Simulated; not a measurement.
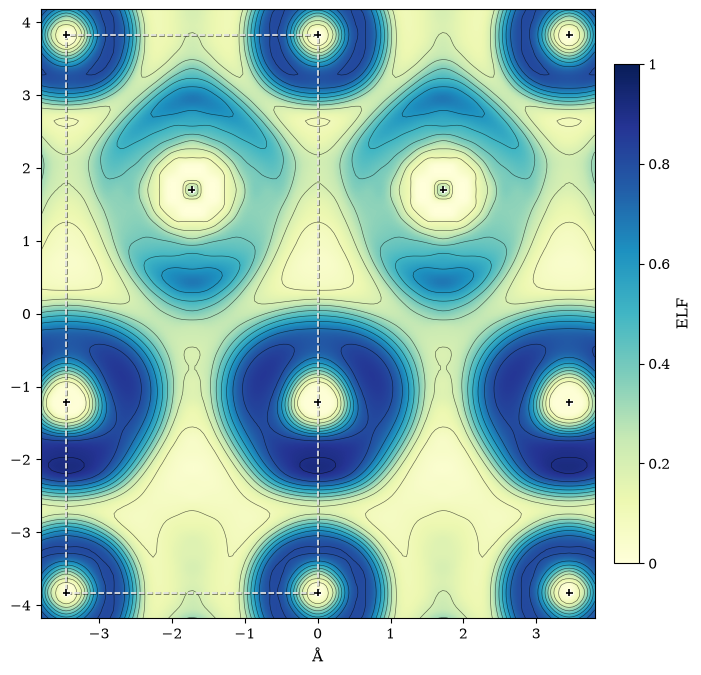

The electron localisation function on a plane through atoms (crosses mark nuclei in the plane).

Computed with DFT PBEsol, scalar-relativistic, plane waves, PAW.

Candidates:
A. TiSb₂, a = 6.65 Å, b = 6.65 Å, c = 5.81 Å, α = 90.00°, β = 90.00°, γ = 90.00°. Space group I4/mcm; computed without spin polarisation.
B. ZrGeS, a = 3.45 Å, b = 3.45 Å, c = 7.66 Å, α = 90.00°, β = 90.00°, γ = 90.00°. Space group P4/nmm; changed on purpose from its base cell (volume × 0.88, shape and atoms relaxed); computed pressure about 22 GPa in this cell.
C. SbAs, a = 5.82 Å, b = 5.82 Å, c = 5.82 Å, α = 90.00°, β = 90.00°, γ = 90.00°. Space group Fm-3m; changed on purpose from its base cell (volume × 1.03, shape and atoms relaxed); computed pressure about −2 GPa in this cell.

**Which system is this?**

Candidate B: ZrGeS on the (010) plane of the conventional cell, which holds Zr, Ge and S. Zr–Ge (2.74 Å): the ELF is about 0.40 at the midpoint. Zr–S (2.61 Å): the ELF peaks at about 0.90 in the valence shell of S, 0.9 Å from its nucleus, and is about 0.40 at the midpoint.

Wall times: PBEsol fixed-volume relaxation (2 runs, 2 to 6 atoms), 22 to 43 s each on 1 to 2 threads; PBEsol relaxation (6 atoms), 59 s on one thread. They ran on various Arm Neoverse and Intel Xeon processors. Each time covers all that its run computed. The hosts were shared with other jobs. The program was a development build.
